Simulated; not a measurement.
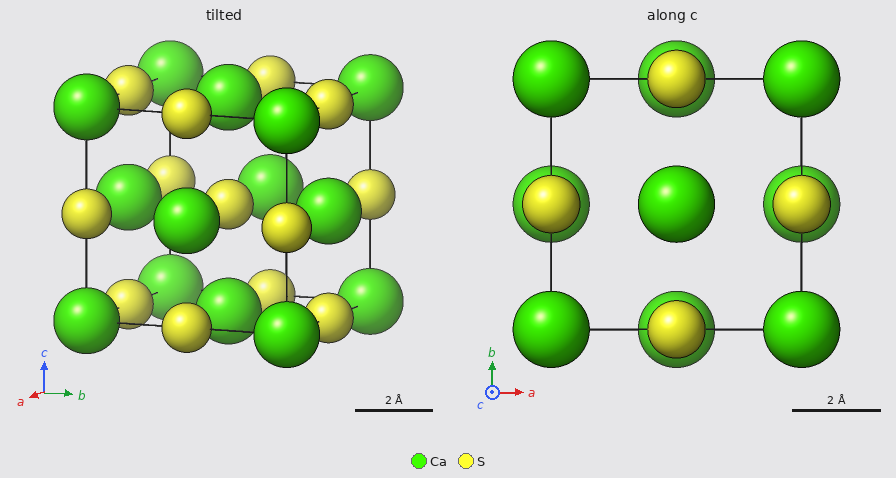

Shown here is a spheres-only view of the crystal, taken slightly off an axis and along the c axis. The lines enclose the conventional unit cell; boundary atoms appear with their images. Cell: a = 5.696 Å, b = 5.696 Å, c = 5.696 Å, α = 90.00°, β = 90.00°, γ = 90.00°.

The stoichiometry is CaS. Symmetry: Fm-3m (No. 225), face-centred cubic lattice. Type of structure: rock salt (NaCl type). With Z = 4, the cell contains 4 Ca, 4 S. Each Ca atom is coordinated by six S in an octahedral arrangement at about 2.8 Å. S is coordinated by six Ca in an octahedral arrangement at about 2.8 Å.

The structure comes from a structure as deposited in the Crystallography Open Database. Earlier steps of the study, as a rule a relaxation of our own, may have changed the cell and positions, so they can lie some per cent off the listed ones. An electronic-structure calculation with the program was run on it.

Run time: the PBE single point behind this (2 atoms in its input) took 0.51 s on 4 threads of Arm Neoverse N1, with a peak memory of 0.27 GiB. The host was shared, so the time is rough. The program was a development build.
